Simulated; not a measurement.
The calculation's input:

```
crystal:
  lattice:
    - [3.8482933217, 0.0, 0.0]
    - [0.0, 3.8482933217, 0.0]
    - [-1.9241466609, 0.0, 1.6919630608]
  atoms:
    - { symbol: Cu, position: [0.0, 0.0, 0.0] }
    - { symbol: Cu, position: [0.5, 0.5, 0.0] }
basis:
  ecutwfc: 420
kpoints:
  mp_grid: { grid: [9, 9, 20] }
hamiltonian:
  xc: pbe
scf:
  occupations: { method: gaussian, width: 0.1 }
output:
  forces: true
  stress: true
  eigenvalues: true
  write_density: true
  write_potential: true
  elf: true
  volumetric_format: npy
relax:
  adjacent_minimum: "off"
  f_tol: 0.01
  max_steps: 50
  cell: { fix: [a, b, gamma], stress_tol: 0.1 }
```

Launched as:

```sh
dft run input.yaml --threads 4 --pin off --max-ram 8192MiB --backend cpu --events-out ev --progress --plain --runs-dir out
```

The fields are those of the relaxed geometry.

Space group I4/mmm; a cell that goes back to a database of computed crystals (as listed there, or changed since), not necessarily the ambient phase; computed pressure about −2 GPa in this cell; computed without spin polarisation.

Theory: DFT PBE, scalar-relativistic, plane waves, PAW.

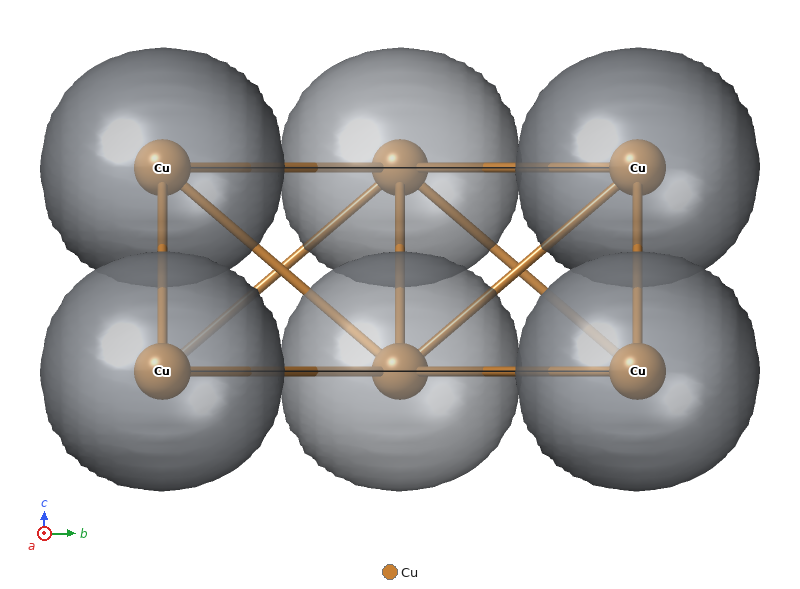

Cu. Isosurface of the valence electron density at 0.4 e/Å³ (grey), seen along the a axis. Sticks mark near contacts.

Q: What does this surface tell about the bonding?

A: At this value the density breaks into separate islands; it holds about 90 % of the electrons treated as valence (semicore included). It bridges none of the near contacts. It is pinched off along the shortest Cu–Cu (2.53 Å) and Cu–Cu (2.72 Å) contacts. On the grid the lowest density along these lines, outside the cores, is 0.27 e/Å³ (Cu–Cu, 2.53 Å) and 0.22 e/Å³ (Cu–Cu, 2.72 Å).

Q: Does the calculation give a band gap?

A: It is gapless in this calculation (a metal or semimetal).

Cost: the PBE cell relaxation behind this (2 atoms in its input) took 17 s of wall time on 4 threads of Intel Xeon Platinum 8488C (Sapphire Rapids), with a peak memory of 0.6 GiB. The host was shared, so the time is rough. The program was a development build.
